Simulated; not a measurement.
**Band-structure calculation, with input and output: Ti2AlN (part 1 of 2)**

The run: band-structure calculation of Ti2AlN (P6₃/mmc, 8 atoms in the cell). Method and program: DFT HSE06, scalar-relativistic, plane waves, PAW, no spin polarisation (unnamed code).

The structure derives from a Materials Project entry. Figures and captions count atoms from 1; the log counts them from 0 in places.

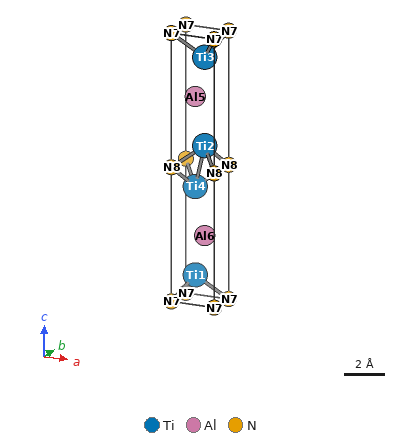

Figure 1. The structure as given in the input (ball-and-stick view of the cell of the calculation, seen slightly off an axis; atoms are numbered from 1 in the order of the input).

**Input file**
```yaml
crystal:
  lattice:
    - [2.9941084063, 0.0, 0.0]
    - [-1.4970542032, 2.5929739416, 0.0]
    - [0.0, 0.0, 13.6371192445]
  atoms:
    - { symbol: Ti, position: [0.3333333333, 0.6666666667, 0.0852471626] }
    - { symbol: Ti, position: [0.6666666667, 0.3333333333, 0.5852471626] }
    - { symbol: Ti, position: [0.6666666667, 0.3333333333, 0.9147528374] }
    - { symbol: Ti, position: [0.3333333333, 0.6666666667, 0.4147528374] }
    - { symbol: Al, position: [0.3333333333, 0.6666666667, 0.75] }
    - { symbol: Al, position: [0.6666666667, 0.3333333333, 0.25] }
    - { symbol: "N", position: [0.0, 0.0, 0.0] }
    - { symbol: "N", position: [0.0, 0.0, 0.5] }
basis:
  ecutwfc: 420
kpoints:
  mp_grid: { grid: [9, 9, 2] }
  band_path:
    path:
      - [[0.0, 0.0, 0.0], [0.5, 0.0, 0.0], [0.33333333, 0.33333333, 0.0], [0.0, 0.0, 0.0], [0.0, 0.0, 0.5], [0.5, 0.0, 0.5], [0.33333333, 0.33333333, 0.5], [0.0, 0.0, 0.5]]
      - [[0.5, 0.0, 0.5], [0.5, 0.0, 0.0]]
      - [[0.33333333, 0.33333333, 0.5], [0.33333333, 0.33333333, 0.0]]
    npoints: 4
hamiltonian:
  xc: hse06
scf:
  occupations: { method: gaussian, width: 0.1 }
output:
  forces: true
  stress: true
  eigenvalues: true
  populations: true
  dos: { projected: true, de: 0.02 }
  bader: false
  write_density: true
  write_potential: true
  elf: true
  volumetric_format: npy
```

Machine: 8 threads of Intel Xeon @ 2.90GHz (Ice Lake), 32 GiB of memory available, shared host.

Command:
```bash
dft run input.yaml --threads 8 --pin off --max-ram 22528MiB --backend cpu --events-out ev --progress --plain --runs-dir out
```

**What the program printed**
```
Warning: output.stress: scf.convergence.dr2_threshold = 1e-7 eV (the SCF's general default) is looser than the 8e-10 eV advised for a printed stress (1e-10 eV for each atom of the cell: 8). What an SCF threshold leaves in a stress goes as its square root, and in the free energy as the threshold itself, and one threshold admits the most on a small cell: of the crystals measured, under no hybrid functional and no lock of the moments, on runs that ended without the residual-converged pass, on stresses that held no estimate of that error, the worst erred by over 100 MPa in a component at 1e-7 eV an atom and by under 5 at 1e-10. Set scf.convergence.dr2_threshold to 8e-10 eV or tighter. The threshold is an SCF's pass mark: one that does not reach it within its budget of iterations ends unconverged, or closes short of it on a stop that the run arms, and scf.convergence.dr2_threshold's page says what that costs each kind of run
Warning: output.stress: scf.exx.energy_threshold = 1e-6 eV is looser than the 8e-8 eV advised for a stress under a hybrid functional (1e-8 eV for each atom of the cell: 8). Every SCF of the exchange loop can meet its threshold on dr2 while the loop round them stops early: no threshold on dr2 bounds what that leaves in the stress. Set scf.exx.energy_threshold to 8e-8 eV or tighter. The threshold is the loop's pass mark: a loop that does not reach it within its budget of cycles ends unconverged, and scf.exx.energy_threshold's page has the law
Engine: dft, x86_64-unknown-linux-gnu
Pseudopotentials: kind: paw
Pseudopotential: Ti, paw, valence charge 12, recommended cutoff 420 eV (normal), Ti.paw
Pseudopotential: Al, paw, valence charge 3, recommended cutoff 420 eV (normal), Al.paw
Pseudopotential: N, paw, valence charge 5, recommended cutoff 420 eV (normal), N.paw
Functional definition: HSE06
  parameter a = 0.25
  parameter omega = 0.11/bohr
  exchange = pbe_x - a*pbe_x_sr(omega) + a*exact_x_sr(omega)
  correlation = pbe_c
Crystal: 8 atoms, lattice volume = 105.874 Å³
Basis set: ecut = 420 eV, 2013 PW (Γ), exchange–correlation on 48×48×192 points (8 copies of the dense FFT grid, shifted against one another)
Bands: 40, of which v1, the nominal top of the filled ones, is band 32 counted from 1 (31 counted from 0)
Symmetry: 24 space group operations
Space group: P63/mmc (ITA 194), of the structure as read, at distance tolerance 4.7e-5 Å
k-points: 24 of 162
Non-local potential: Ti, projectors of the file, l = 0: 3, l = 1: 2, l = 2: 3, l = 3: 1
Non-local potential: Al, projectors of the file, l = 0: 2, l = 1: 2, l = 2: 1
Non-local potential: N, projectors of the file, l = 0: 2, l = 1: 2, l = 2: 1
PAW form: soft (Blöchl's): semilocal exchange-correlation on the pseudo side does not see the compensation charge
PAW frozen core: Ti, regenerated for the run's functional, and the local potential with it (the file was generated under x = pbe(κ = 0.804, μ = 0.2195149727645171), c = pbe(β = 0.06672455060314922))
PAW frozen core: Al, regenerated for the run's functional, and the local potential with it (the file was generated under x = pbe(κ = 0.804, μ = 0.2195149727645171), c = pbe(β = 0.06672455060314922))
PAW frozen core: N, regenerated for the run's functional, and the local potential with it (the file was generated under x = pbe(κ = 0.804, μ = 0.2195149727645171), c = pbe(β = 0.06672455060314922))
PAW one-centre angular grid: Ti, 590 points (default); XC on 64 Gauss nodes
PAW one-centre angular grid: Al, 110 points (default); XC on 64 Gauss nodes
PAW one-centre angular grid: N, 110 points (default); XC on 64 Gauss nodes
Initial density: superposition of atomic densities (neutral atoms: chi_scale 0, normalization atom), corrected by the library's trained network
Initial wavefunctions: pseudopotential atomic-orbital guess
Functional: x = pbe(κ = 0.804, μ = 0.2195149727645171), c = pbe(β = 0.06672455060314922), warm-up for x = pbe(κ = 0.804, μ = 0.2195149727645171) + 0.25 (exact − pbe) at short range (hse, ω = 0.20786987370883472 Å⁻¹), c = pbe(β = 0.06672455060314922); HSE06 as pw.x's `hse` composes it (authors' and Libxc's form: `xc: wpbeh`)
SCF iter   1: F=—  HF=-11851.104726 eV  |F-HF|=—  |Δ(HF+E_count)|=         —  Δρ=7.50e-3  dr2=1.79e-1  ethr=1.77e-3  ⟨swp⟩=5.2  Hψ=4132  notcnv=0
preconditioner: auto → Kerker (q_TF=auto, 2.509 Å⁻¹)  [metal: Δε(μ)=0.046 eV  Ē_g=6.589 eV  σ=0.100 eV  W_gap=0.26  n_scr=28 (ndim 8)  ℏωp=20.4 eV  f_vac=0.000  D(μ)=4.94/eV (n_scr^D=54)]
SCF iter   2: F=—  HF=-11851.087202 eV  |F-HF|=—  |Δ(HF+E_count)|=   1.75e-2  Δρ=3.84e-3  dr2=6.91e-2  ethr=2.79e-4  ⟨swp⟩=3.0  Hψ=1966  notcnv=0  defer=1
iter 3 solved again at ethr=1.03e-5 eV; its pass at ethr=1.08e-4 eV (dr2=6.61e-3 eV) is discarded
SCF iter   3: F=—  HF=-11851.084246 eV  |F-HF|=—  |Δ(HF+E_count)|=   2.96e-3  Δρ=2.42e-3  dr2=7.30e-3  ethr=1.03e-5  ⟨swp⟩=3.1  Hψ=4306  notcnv=0  defer=1
SCF iter   4: F=—  HF=-11851.083069 eV  |F-HF|=—  |Δ(HF+E_count)|=   1.18e-3  Δρ=1.15e-3  dr2=2.20e-3  ethr=1.03e-5  ⟨swp⟩=4.2  Hψ=2374  notcnv=0  defer=1
SCF iter   5: F=—  HF=-11851.082763 eV  |F-HF|=—  |Δ(HF+E_count)|=   3.06e-4  Δρ=6.56e-4  dr2=1.01e-3  ethr=3.44e-6  ⟨swp⟩=2.0  Hψ=1737  notcnv=0
SCF iter   6: F=—  HF=-11851.082654 eV  |F-HF|=—  |Δ(HF+E_count)|=   1.09e-4  Δρ=1.16e-4  dr2=3.87e-5  ethr=1.58e-6  ⟨swp⟩=3.8  Hψ=1987  notcnv=0
SCF iter   7: F=—  HF=-11851.082656 eV  |F-HF|=—  |Δ(HF+E_count)|=   2.33e-6  Δρ=1.71e-5  dr2=6.78e-7  ethr=6.04e-8  ⟨swp⟩=4.8  Hψ=2398  notcnv=0
SCF iter   8: F=—  HF=-11851.082656 eV  |F-HF|=—  |Δ(HF+E_count)|=   3.88e-8  Δρ=2.65e-6  dr2=9.53e-9  ethr=1.06e-9  ⟨swp⟩=4.3  Hψ=2527  notcnv=0
SCF iter   9: F=—  HF=-11851.082656 eV  |F-HF|=—  |Δ(HF+E_count)|=   4.91e-9  Δρ=2.08e-6  dr2=4.75e-9  ethr=1.49e-11  ⟨swp⟩=5.3  Hψ=3061  notcnv=0
SCF iter  10: F=-11851.082656 eV  HF=-11851.082656 eV  |F-HF|=9.82e-11  |Δ(HF+E_count)|=  9.71e-10  Δρ=2.49e-7  dr2=1.18e-10  ethr=7.43e-12  ⟨swp⟩=4.0  Hψ=2090  notcnv=0
SCF 1 converged in 10 iterations: F = -11851.082656 eV  dr2 = 1.18e-10
  greatest PAW one-centre occupation: 0.999 electrons in one spin orbital (limit 2), on the Ti atom at site 3 (counted from 0), in its partial waves of l = 0
Initial density: handed on by an earlier stage of this run
Initial wavefunctions: those handed on with the density
Functional: x = pbe(κ = 0.804, μ = 0.2195149727645171) + 0.25 (exact − pbe) at short range (hse, ω = 0.20786987370883472 Å⁻¹), c = pbe(β = 0.06672455060314922); HSE06 as pw.x's `hse` composes it (authors' and Libxc's form: `xc: wpbeh`)
Exchange kernel: α = 0.2500, screened, ω = 0.2079 Å⁻¹, Wigner–Seitz truncation, v(0) = 1046.9031 eV·Å³, q-mesh 9×9×2, nearest image of the exchange supercell L = 26.95 Å, pair-density grid 15×15×64, without the augmentation charges, whose exchange is taken in its separable form by FFT convolution over the k-point mesh (sized by the pseudopotential files, 18×18×96 at the most), smooth part of the exact exchange by density-matrix convolution
Frozen-core exchange: fock
iter 1 solved again at ethr=4.16e-4 eV; its pass at ethr=1.00e-1 eV (dr2=2.66e-1 eV) is discarded
SCF iter   1: F=—  HF=-11849.636562 eV  |F-HF|=—  |Δ(HF+E_count)|=         —  Δρ=2.35e-2  dr2=9.17e-1  ethr=4.16e-4  ⟨swp⟩=5.1  Hψ=5037  notcnv=0
eigensolver tolerance schedule calibrated: the retry pair's looser diagonalisation under-reported the residual by θ = 0.68 (0.29/decade); ethr = c·dr2/N_el runs at the constant in force after the calibration composes with the one it found (an armed cap, an earlier calibration), c = 1.2e-2
preconditioner: auto → Kerker (q_TF=auto, 2.509 Å⁻¹)  [metal: Δε(μ)=0.105 eV  Ē_g=8.252 eV  σ=0.100 eV  W_gap=0.46  n_scr=28 (ndim 8)  ℏωp=20.4 eV  f_vac=0.000  D(μ)=3.33/eV (n_scr^D=10)]
SCF iter   2: F=—  HF=-11849.419169 eV  |F-HF|=—  |Δ(HF+E_count)|=   2.17e-1  Δρ=7.07e-3  dr2=8.05e-2  ethr=1.59e-4  ⟨swp⟩=4.8  Hψ=3380  notcnv=0
SCF iter   3: F=—  HF=-11849.399844 eV  |F-HF|=—  |Δ(HF+E_count)|=   1.93e-2  Δρ=2.44e-3  dr2=1.25e-2  ethr=1.39e-5  ⟨swp⟩=4.5  Hψ=2932  notcnv=0
SCF iter   4: F=—  HF=-11849.458416 eV  |F-HF|=—  |Δ(HF+E_count)|=   5.86e-2  Δρ=3.20e-3  dr2=1.89e-2  ethr=1.30e-6  ⟨swp⟩=5.7  Hψ=3633  notcnv=0
SCF iter   5: F=—  HF=-11849.453612 eV  |F-HF|=—  |Δ(HF+E_count)|=   4.80e-3  Δρ=4.38e-4  dr2=4.10e-4  ethr=1.30e-6  ⟨swp⟩=5.0  Hψ=3167  notcnv=0
SCF iter   6: F=—  HF=-11849.455470 eV  |F-HF|=—  |Δ(HF+E_count)|=   1.86e-3  Δρ=4.20e-4  dr2=1.99e-4  ethr=4.39e-8  ⟨swp⟩=5.4  Hψ=3725  notcnv=0
SCF iter   7: F=-11849.455401 eV  HF=-11849.455411 eV  |F-HF|=1.07e-5  |Δ(HF+E_count)|=   5.92e-5  Δρ=7.96e-5  dr2=2.06e-5  ethr=3.69e-8  ⟨swp⟩=4.9  Hψ=2841  notcnv=0
SCF 2 stopped early in 7 iterations: F = -11849.455401 eV  dr2 = 2.06e-5
  Residual-converged pass: ⟨swp⟩=3.8  Hψ=2550  notcnv=0  max |occ|·‖R‖ = 6.7e-6 eV (tolerance 6.7e-6 eV)  dr2=2.07e-5  dr2_onsite=1.89e-7  max |Δocc| = 3.4e-9
hybrid outer 1: dexx = +6.899e-2 eV, tail = 2.39e-4 eV
Exchange kernel: α = 0.2500, screened, ω = 0.2079 Å⁻¹, Wigner–Seitz truncation, v(0) = 1046.9031 eV·Å³, q-mesh 9×9×2, nearest image of the exchange supercell L = 26.95 Å, pair-density grid 15×15×64, without the augmentation charges, whose exchange is taken in its separable form by FFT convolution over the k-point mesh (sized by the pseudopotential files, 18×18×96 at the most), smooth part of the exact exchange by density-matrix convolution
Frozen-core exchange: fock
SCF iter   1: F=—  HF=-11849.453970 eV  |F-HF|=—  |Δ(HF+E_count)|=         —  Δρ=1.92e-4  dr2=5.06e-5  ethr=1.86e-6  ⟨swp⟩=5.9  Hψ=2553  notcnv=0
preconditioner: auto → Kerker (q_TF=auto, 2.509 Å⁻¹)  [metal: Δε(μ)=0.058 eV  Ē_g=7.961 eV  σ=0.100 eV  W_gap=0.31  n_scr=28 (ndim 8)  ℏωp=20.4 eV  f_vac=0.000  D(μ)=3.65/eV (n_scr^D=28)]
SCF iter   2: F=—  HF=-11849.453960 eV  |F-HF|=—  |Δ(HF+E_count)|=   1.00e-5  Δρ=6.06e-5  dr2=1.39e-5  ethr=7.06e-8  ⟨swp⟩=3.8  Hψ=2072  notcnv=0
SCF iter   3: F=—  HF=-11849.453986 eV  |F-HF|=—  |Δ(HF+E_count)|=   2.53e-5  Δρ=4.90e-5  dr2=2.90e-6  ethr=1.48e-8  ⟨swp⟩=4.9  Hψ=2568  notcnv=0
SCF iter   4: F=—  HF=-11849.453985 eV  |F-HF|=—  |Δ(HF+E_count)|=   6.12e-7  Δρ=1.97e-5  dr2=1.06e-6  ethr=3.51e-9  ⟨swp⟩=3.6  Hψ=1948  notcnv=0
SCF iter   5: F=—  HF=-11849.453990 eV  |F-HF|=—  |Δ(HF+E_count)|=   4.63e-6  Δρ=2.22e-5  dr2=3.76e-7  ethr=5.24e-10  ⟨swp⟩=5.1  Hψ=3283  notcnv=0
SCF iter   6: F=—  HF=-11849.453990 eV  |F-HF|=—  |Δ(HF+E_count)|=   9.91e-8  Δρ=8.20e-6  dr2=3.45e-7  ethr=5.05e-10  ⟨swp⟩=2.1  Hψ=1736  notcnv=0
SCF iter   7: F=—  HF=-11849.453990 eV  |F-HF|=—  |Δ(HF+E_count)|=   9.62e-7  Δρ=9.26e-6  dr2=7.21e-8  ethr=1.39e-10  ⟨swp⟩=5.4  Hψ=2771  notcnv=0
SCF iter   8: F=—  HF=-11849.453991 eV  |F-HF|=—  |Δ(HF+E_count)|=   2.23e-7  Δρ=5.80e-6  dr2=3.19e-8  ethr=4.91e-11  ⟨swp⟩=5.3  Hψ=3034  notcnv=0
SCF iter   9: F=—  HF=-11849.453991 eV  |F-HF|=—  |Δ(HF+E_count)|=   5.99e-8  Δρ=9.18e-7  dr2=1.51e-9  ethr=3.46e-11  ⟨swp⟩=5.3  Hψ=3115  notcnv=0  defer=2
SCF iter  10: F=—  HF=-11849.453991 eV  |F-HF|=—  |Δ(HF+E_count)|=   1.63e-9  Δρ=9.04e-7  dr2=1.80e-9  ethr=1.73e-12  ⟨swp⟩=5.4  Hψ=2893  notcnv=0  defer=4
SCF iter  11: F=-11849.453991 eV  HF=-11849.453991 eV  |F-HF|=5.64e-11  |Δ(HF+E_count)|=  5.04e-10  Δρ=1.97e-7  dr2=6.14e-11  ethr=1.73e-12  ⟨swp⟩=5.0  Hψ=2248  notcnv=0  defer=14
SCF 3 converged in 11 iterations: F = -11849.453991 eV  dr2 = 6.14e-11
  Residual-converged pass: ⟨swp⟩=3.1  Hψ=2241  notcnv=0  max |occ|·‖R‖ = 2.7e-7 eV (tolerance 2.7e-7 eV)  dr2=4.91e-11  dr2_onsite=2.52e-12  max |Δocc| = 4.9e-13
hybrid outer 2: dexx = +5.956e-5 eV, tail = 1.81e-7 eV, Δε = 1.12e-2 eV (about 3.32e-4 eV left of the loop's levels), ΔF = 6.38e-3 eV/Å (tail 1.23e-3)
Exchange kernel: α = 0.2500, screened, ω = 0.2079 Å⁻¹, Wigner–Seitz truncation, v(0) = 1046.9031 eV·Å³, q-mesh 9×9×2, nearest image of the exchange supercell L = 26.95 Å, pair-density grid 15×15×64, without the augmentation charges, whose exchange is taken in its separable form by FFT convolution over the k-point mesh (sized by the pseudopotential files, 18×18×96 at the most), smooth part of the exact exchange by density-matrix convolution
Frozen-core exchange: fock
SCF iter   1: F=—  HF=-11849.453994 eV  |F-HF|=—  |Δ(HF+E_count)|=         —  Δρ=5.34e-6  dr2=3.51e-8  ethr=1.41e-9  ⟨swp⟩=8.3  Hψ=2900  notcnv=0
preconditioner: auto → Kerker (q_TF=auto, 2.509 Å⁻¹)  [metal: Δε(μ)=0.059 eV  Ē_g=7.959 eV  σ=0.100 eV  W_gap=0.32  n_scr=28 (ndim 8)  ℏωp=20.4 eV  f_vac=0.000  D(μ)=3.64/eV (n_scr^D=28)]
SCF iter   2: F=—  HF=-11849.453994 eV  |F-HF|=—  |Δ(HF+E_count)|=   3.43e-8  Δρ=4.13e-6  dr2=1.65e-8  ethr=4.94e-11  ⟨swp⟩=5.3  Hψ=2578  notcnv=0  defer=6
SCF iter   3: F=—  HF=-11849.453994 eV  |F-HF|=—  |Δ(HF+E_count)|=   7.28e-9  Δρ=2.81e-6  dr2=9.56e-9  ethr=2.44e-11  ⟨swp⟩=5.1  Hψ=2930  notcnv=0
SCF iter   4: F=-11849.453994 eV  HF=-11849.453994 eV  |F-HF|=5.28e-10  |Δ(HF+E_count)|=   2.65e-9  Δρ=6.46e-7  dr2=7.10e-10  ethr=1.43e-11  ⟨swp⟩=4.7  Hψ=2331  notcnv=0  defer=4
SCF 4 converged in 4 iterations: F = -11849.453994 eV  dr2 = 7.10e-10
  Residual-converged pass: ⟨swp⟩=3.8  Hψ=2658  notcnv=0  max |occ|·‖R‖ = 2.6e-7 eV (tolerance 2.7e-7 eV)  dr2=6.31e-10  dr2_onsite=2.80e-11  max |Δocc| = 3.8e-12
```

Time and hardware: the HSE06 single point behind this (8 atoms in its input) took 9.7 min of wall time on 8 threads of Intel Xeon Platinum 8375C (Ice Lake). The machine was shared, so the time is rough. The unnamed code was a development build.
